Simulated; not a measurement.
## Single-point calculation of ZrO2 (part 2 of 2)

ZrO2 (slab, 36 atoms in the cell); DFT PBE+D3(BJ), scalar-relativistic, plane waves, PAW, no spin polarisation; cutoff 420 eV, 3×3×1 k-mesh, Gaussian smearing of 0.05 eV. The structure derives from an entry of the Crystallography Open Database. It belongs to a series of runs on one base structure; here: the slab at its places in the relaxed adsorbed structure.

Output, continued
```
  k-point 0: bands = ["-48.3259", "-48.3063", "-48.2780", "-48.2759", "-48.2610", "-48.2461", "-48.2213", "-48.2174", "-48.1973", "-48.0954", "-48.0802", "-48.0206", "-26.7937", "-26.7901", "-26.7866", "-26.7038", "-26.6879", "-26.6843", "-26.6787", "-26.5635", "-26.5623", "-26.5061", "-26.4609", "-26.3816", "-26.3796", "-26.3781", "-26.2990", "-26.2662", "-26.2541", "-26.2489", "-26.2429", "-26.2382", "-26.2122", "-26.1771", "-26.1723", "-26.1722", "-26.1706", "-26.1519", "-26.1494", "-26.1486",
      "-26.1194", "-26.0936", "-26.0936", "-26.0705", "-26.0680", "-25.9814", "-25.9208", "-25.9012", "-18.1210", "-17.2927", "-17.2926", "-17.2804", "-17.2467", "-17.1365", "-16.7910", "-16.7887", "-16.7691", "-16.6173", "-16.6105", "-16.5878", "-16.4481", "-16.4420", "-16.4084", "-16.2461", "-15.7141", "-15.7113", "-15.7105", "-15.5652", "-15.4782", "-15.4714", "-15.4055", "-15.3281", "-5.7039", "-5.6991", "-5.6954", "-5.2260", "-5.2248", "-4.9001", "-4.5181", "-4.5102",
      "-4.5094", "-4.4486", "-4.4476", "-4.2503", "-4.2394", "-4.2315", "-4.2210", "-4.2209", "-4.1871", "-4.1337", "-4.1336", "-3.7000", "-3.6727", "-3.6700", "-3.6233", "-3.6180", "-3.6036", "-3.5566", "-2.9796", "-2.9694", "-2.9535", "-2.3564", "-2.3516", "-2.3426", "-2.3336", "-2.0942", "-2.0930", "-2.0930", "-2.0745", "-2.0727", "-2.0036", "-1.8847", "-1.7865", "-1.7824", "-1.7490", "-1.7456", "-1.7412", "-1.7255", "-1.6481", "-1.6470",
      "-1.6106", "-1.5909", "-1.5833", "-1.5740", "-1.5616", "-1.5580", "-1.4420", "-1.2309", "-1.2179", "-1.2123", "-1.0388", "-0.9479", "-0.9326", "-0.8872", "-0.8373", "-0.8331", "-0.5949", "-0.5759", "-0.5688", "-0.5429", "-0.5382", "-0.2886", "-0.2823", "-0.2194", "3.3703", "3.3747", "3.7067", "3.7142", "3.7454", "3.7568", "3.7668", "3.8651", "3.8670", "3.8672", "3.8914", "3.9013", "3.9628", "3.9686", "3.9693", "4.0357",
      "4.1033", "4.1279", "4.3015", "4.3075", "4.3133", "4.5366", "4.5426", "4.5809", "4.6713", "4.9401", "4.9623", "4.9631", "4.9995", "5.2565", "5.2839", "5.3008", "5.9169", "6.0423", "6.0475", "6.0689"]
  k-point 1: bands = ["-48.3254", "-48.2987", "-48.2841", "-48.2759", "-48.2627", "-48.2394", "-48.2266", "-48.2174", "-48.1989", "-48.0947", "-48.0802", "-48.0216", "-26.7150", "-26.7116", "-26.6849", "-26.6642", "-26.6243", "-26.6223", "-26.5966", "-26.5105", "-26.4974", "-26.4756", "-26.4600", "-26.4318", "-26.4158", "-26.3846", "-26.3161", "-26.3081", "-26.2916", "-26.2792", "-26.2736", "-26.2667", "-26.2374", "-26.2359", "-26.2206", "-26.2206", "-26.1989", "-26.1746", "-26.1539", "-26.1507",
      "-26.1375", "-26.1245", "-26.1134", "-26.0984", "-26.0864", "-26.0003", "-25.9921", "-25.9436", "-17.8161", "-17.3152", "-17.1114", "-17.0811", "-17.0316", "-16.9277", "-16.8288", "-16.7958", "-16.7724", "-16.6671", "-16.6331", "-16.6066", "-16.4553", "-16.4153", "-16.4032", "-16.3892", "-15.8469", "-15.8060", "-15.8045", "-15.7281", "-15.5829", "-15.5520", "-15.5117", "-15.4372", "-5.3140", "-5.3043", "-5.2351", "-4.9991", "-4.9103", "-4.8075", "-4.6718", "-4.6696",
      "-4.5073", "-4.4613", "-4.3017", "-4.2988", "-4.2890", "-4.2651", "-4.1877", "-4.0659", "-4.0656", "-3.8665", "-3.8545", "-3.8320", "-3.7806", "-3.7620", "-3.6320", "-3.5186", "-3.4914", "-3.3182", "-3.1684", "-3.1605", "-3.1315", "-2.9027", "-2.8673", "-2.7468", "-2.6160", "-2.6004", "-2.4815", "-2.4311", "-2.3826", "-2.2696", "-2.2107", "-2.0713", "-2.0701", "-1.9820", "-1.8991", "-1.8934", "-1.8618", "-1.7846", "-1.7676", "-1.6607",
      "-1.5766", "-1.5513", "-1.3991", "-1.3161", "-1.3072", "-1.1654", "-1.1191", "-1.1033", "-1.0524", "-1.0166", "-0.9916", "-0.9763", "-0.9415", "-0.9297", "-0.9090", "-0.8098", "-0.6447", "-0.6300", "-0.5478", "-0.5361", "-0.5189", "-0.3628", "-0.3227", "-0.2880", "3.5794", "3.5983", "3.7040", "3.7743", "3.7811", "3.8211", "3.9162", "3.9422", "3.9627", "3.9662", "3.9820", "4.0295", "4.1109", "4.1173", "4.1396", "4.2195",
      "4.2951", "4.3041", "4.3093", "4.3928", "4.3931", "4.5311", "4.5405", "4.5808", "4.8564", "4.9012", "4.9598", "4.9678", "5.0589", "5.3094", "5.3495", "5.4357", "6.1332", "6.1684", "6.1742", "6.2189"]
  k-point 2: bands = ["-48.3254", "-48.2990", "-48.2827", "-48.2773", "-48.2624", "-48.2400", "-48.2241", "-48.2196", "-48.1986", "-48.0916", "-48.0838", "-48.0211", "-26.7134", "-26.7126", "-26.6844", "-26.6639", "-26.6274", "-26.6198", "-26.5976", "-26.5119", "-26.5003", "-26.4764", "-26.4603", "-26.4290", "-26.4133", "-26.3831", "-26.3163", "-26.3056", "-26.2944", "-26.2769", "-26.2725", "-26.2650", "-26.2383", "-26.2313", "-26.2264", "-26.2205", "-26.2020", "-26.1727", "-26.1541", "-26.1467",
      "-26.1406", "-26.1188", "-26.1130", "-26.1059", "-26.0674", "-26.0287", "-26.0109", "-25.9171", "-17.8158", "-17.3147", "-17.1089", "-17.0838", "-17.0316", "-16.9278", "-16.8289", "-16.7861", "-16.7842", "-16.6658", "-16.6276", "-16.6121", "-16.4561", "-16.4090", "-16.4068", "-16.3913", "-15.8469", "-15.8061", "-15.8043", "-15.7280", "-15.5830", "-15.5481", "-15.5162", "-15.4358", "-5.3127", "-5.3066", "-5.2332", "-4.9975", "-4.9107", "-4.8072", "-4.6717", "-4.6710",
      "-4.5062", "-4.4591", "-4.3121", "-4.2931", "-4.2819", "-4.2693", "-4.1881", "-4.0691", "-4.0655", "-3.8613", "-3.8519", "-3.8353", "-3.7862", "-3.7559", "-3.6303", "-3.5115", "-3.5010", "-3.3187", "-3.1690", "-3.1587", "-3.1333", "-2.9054", "-2.8659", "-2.7477", "-2.6130", "-2.6035", "-2.4645", "-2.4539", "-2.3881", "-2.2695", "-2.2110", "-2.0808", "-2.0594", "-1.9822", "-1.9061", "-1.8951", "-1.8505", "-1.7757", "-1.7702", "-1.6596",
      "-1.5765", "-1.5446", "-1.4042", "-1.3215", "-1.3043", "-1.1670", "-1.1171", "-1.0978", "-1.0561", "-1.0138", "-0.9977", "-0.9775", "-0.9405", "-0.9279", "-0.9081", "-0.8102", "-0.6475", "-0.6351", "-0.5442", "-0.5295", "-0.5215", "-0.3685", "-0.3084", "-0.2938", "3.5783", "3.5956", "3.7034", "3.7771", "3.7819", "3.8201", "3.9162", "3.9503", "3.9584", "3.9667", "3.9776", "4.0228", "4.1084", "4.1277", "4.1531", "4.2238",
      "4.2835", "4.3027", "4.3145", "4.3718", "4.4062", "4.5306", "4.5517", "4.5742", "4.8569", "4.9023", "4.9614", "4.9682", "5.0557", "5.3056", "5.3335", "5.4490", "6.1336", "6.1643", "6.1719", "6.2129"]
  k-point 4: bands = ["-48.3254", "-48.2990", "-48.2827", "-48.2773", "-48.2624", "-48.2400", "-48.2240", "-48.2196", "-48.1986", "-48.0915", "-48.0838", "-48.0211", "-26.7134", "-26.7126", "-26.6844", "-26.6639", "-26.6274", "-26.6198", "-26.5976", "-26.5119", "-26.5003", "-26.4764", "-26.4603", "-26.4290", "-26.4133", "-26.3831", "-26.3163", "-26.3056", "-26.2944", "-26.2768", "-26.2725", "-26.2650", "-26.2383", "-26.2313", "-26.2264", "-26.2205", "-26.2020", "-26.1727", "-26.1541", "-26.1468",
      "-26.1405", "-26.1188", "-26.1130", "-26.1059", "-26.0674", "-26.0288", "-26.0110", "-25.9170", "-17.8158", "-17.3147", "-17.1089", "-17.0838", "-17.0316", "-16.9278", "-16.8289", "-16.7860", "-16.7842", "-16.6658", "-16.6276", "-16.6121", "-16.4561", "-16.4090", "-16.4068", "-16.3913", "-15.8469", "-15.8061", "-15.8043", "-15.7280", "-15.5830", "-15.5480", "-15.5162", "-15.4358", "-5.3127", "-5.3066", "-5.2332", "-4.9975", "-4.9107", "-4.8072", "-4.6717", "-4.6710",
      "-4.5061", "-4.4591", "-4.3122", "-4.2931", "-4.2819", "-4.2693", "-4.1881", "-4.0691", "-4.0655", "-3.8612", "-3.8519", "-3.8354", "-3.7862", "-3.7559", "-3.6303", "-3.5115", "-3.5011", "-3.3187", "-3.1690", "-3.1587", "-3.1333", "-2.9054", "-2.8659", "-2.7477", "-2.6130", "-2.6035", "-2.4644", "-2.4540", "-2.3881", "-2.2695", "-2.2110", "-2.0809", "-2.0594", "-1.9822", "-1.9061", "-1.8951", "-1.8505", "-1.7756", "-1.7702", "-1.6596",
      "-1.5766", "-1.5446", "-1.4042", "-1.3216", "-1.3042", "-1.1670", "-1.1171", "-1.0977", "-1.0561", "-1.0138", "-0.9978", "-0.9775", "-0.9405", "-0.9279", "-0.9081", "-0.8102", "-0.6475", "-0.6351", "-0.5441", "-0.5295", "-0.5215", "-0.3685", "-0.3085", "-0.2938", "3.5783", "3.5955", "3.7034", "3.7771", "3.7819", "3.8201", "3.9162", "3.9503", "3.9584", "3.9667", "3.9777", "4.0228", "4.1085", "4.1277", "4.1532", "4.2238",
      "4.2835", "4.3027", "4.3145", "4.3717", "4.4063", "4.5306", "4.5517", "4.5741", "4.8569", "4.9023", "4.9614", "4.9682", "5.0557", "5.3057", "5.3333", "5.4491", "6.1336", "6.1643", "6.1719", "6.2129"]
```

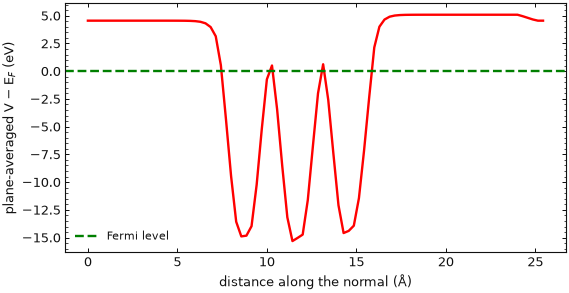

**Figure 1.** Plane average of the electrostatic potential energy of an electron across the cell, from the Fermi level. The vacuum level lies 5.09 eV above the Fermi level on the upper side and 4.56 eV on the lower.

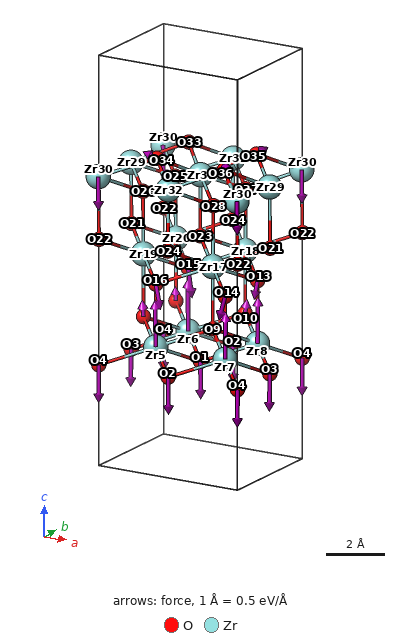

**Figure 2.** Forces on the atoms as pink arrows (ball-and-stick view of the cell of the calculation, with the vacuum cut short, seen slightly off an axis; atoms are numbered from 1 in the order of the input); the smallest are left out. The largest act on Zr6 (0.93 eV/Å); Zr5, Zr7, Zr8 (0.83 eV/Å); O4 (0.68 eV/Å); O1, O2, O3 (0.67 eV/Å), among others. The geometry is not a stationary point of this energy.

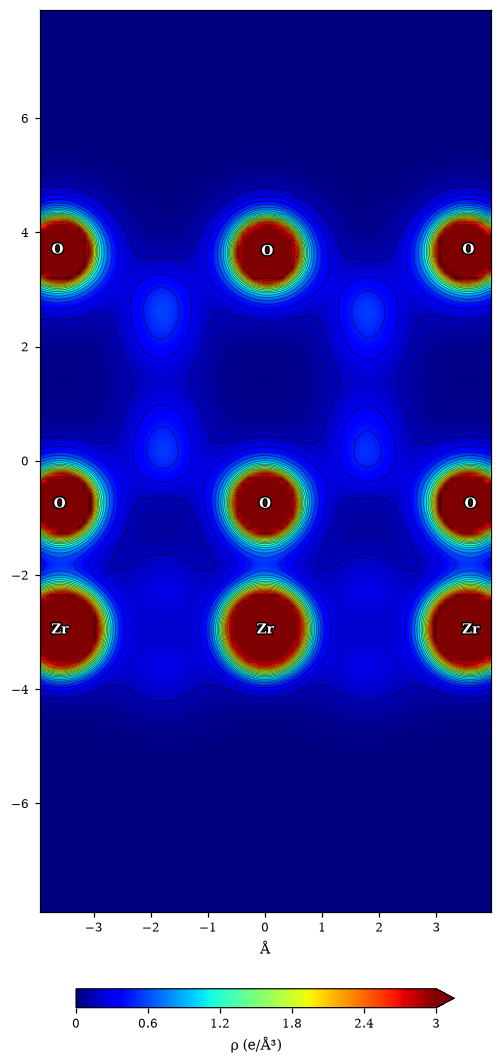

**Figure 3.** Valence electron density on the (100) plane of the calculation cell, a cut from vacuum to vacuum. Atoms in the plane: Zr and O. Zr–O (2.20 Å): ρ is about 0.53 e/Å³ halfway. Zr–O (2.20 Å): the density is about 0.53 e/Å³ at the midpoint. The density dies away to nearly zero in the vacuum. The plotted fields are those of the smooth pseudo-waves, so they aren't physical inside the PAW spheres.

The PBE+D3(BJ) single point behind this (36 atoms in its input) took 35 s of wall time on 8 threads of Arm Neoverse V1, with a peak memory of 4.3 GiB. Launch command: `dft run input.yaml --threads 8 --pin off --max-ram 20480MiB --backend cpu --events-out ev --progress --plain --runs-dir out`. The host was shared with other jobs. The program was a development build.
